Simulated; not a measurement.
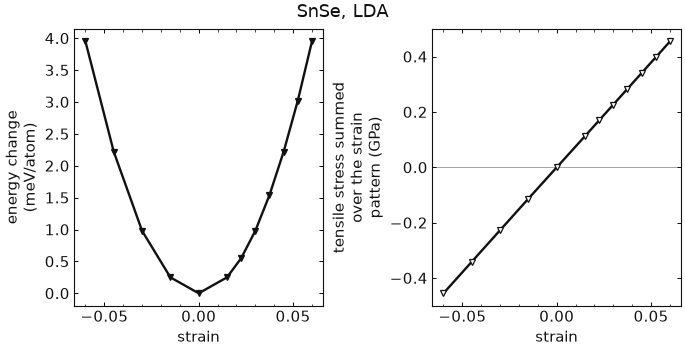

The picture above shows the energy change and tensile stress summed over the strain pattern against strain for SnSe, space group P4/nmm (No. 129).

The given structure:
```yaml
crystal:
  lattice:
    - [4.28533, 0.00000, 0.00000]
    - [0.00000, 4.28533, 0.00000]
    - [0.00000, 0.00000, 10.99069]
  atoms:
    - { symbol: Sn, position: [0.50000, 0.00000, 0.37223] }
    - { symbol: Sn, position: [0.00000, 0.50000, 0.62777] }
    - { symbol: Se, position: [0.50000, 0.00000, 0.61604] }
    - { symbol: Se, position: [0.00000, 0.50000, 0.38396] }
```

Method: homogeneous strain of a crystal along one Voigt pattern with engineering shear, fractional coordinates fixed, by plane-wave density functional theory with PAW datasets, free energies less that of the undisturbed cell; scalar-relativistic. Level: LDA, no spin polarisation.

| setting | value |
| --- | --- |
| wave cutoff | 420 eV |
| k mesh | 6×6×4 |
| occupations | Gaussian |
| smearing width | 0.05 eV |
| k shift | (0, 0, 0) (mesh steps) |
| start | as given |
| strain pattern | (0, 0, 0, 1, 0, 0) (xx yy zz yz xz xy with engineering shear) |

The points at strain −0.045, −0.015, 0.03 and 0.06 follow from computed ones by symmetry.

### Where is the energy change lowest, and are there other minima?

The lowest computed point is at strain 0.0000 (0.00 meV/atom), in a single well.

### Read off the course of the tensile stress summed over the strain pattern.

It rises from −0.455 GPa at strain −0.0600 to 0.455 GPa at 0.0600, and changes sign near 0.000.

Keep in mind: reference crystal is not relaxed.

The computed values:

| strain | energy change (meV/atom) | tensile stress summed over the strain pattern (GPa) |
| --- | --- | --- |
| −0.0600 | 3.95 | −0.455 |
| −0.0450 | 2.22 | −0.341 |
| −0.0300 | 0.98 | −0.227 |
| −0.0150 | 0.25 | −0.113 |
| 0.0000 | 0.00 | 0.000 |
| 0.0150 | 0.25 | 0.113 |
| 0.0225 | 0.55 | 0.170 |
| 0.0300 | 0.98 | 0.227 |
| 0.0375 | 1.54 | 0.284 |
| 0.0450 | 2.22 | 0.341 |
| 0.0525 | 3.02 | 0.398 |
| 0.0600 | 3.95 | 0.455 |

Cost: 8 of the runs behind this (LDA single point; inputs of 4 atoms) took 10 to 12 s of wall time each (median 11 s), on one thread of Intel Xeon Platinum 8488C (Sapphire Rapids), where recorded. Launch command of the longest: `dft run input.yaml --threads 1 --pin off --max-ram 1228MiB --backend cpu --events-out ev --progress --plain --runs-dir out`. Some hosts were shared with other jobs. The program was a development build.
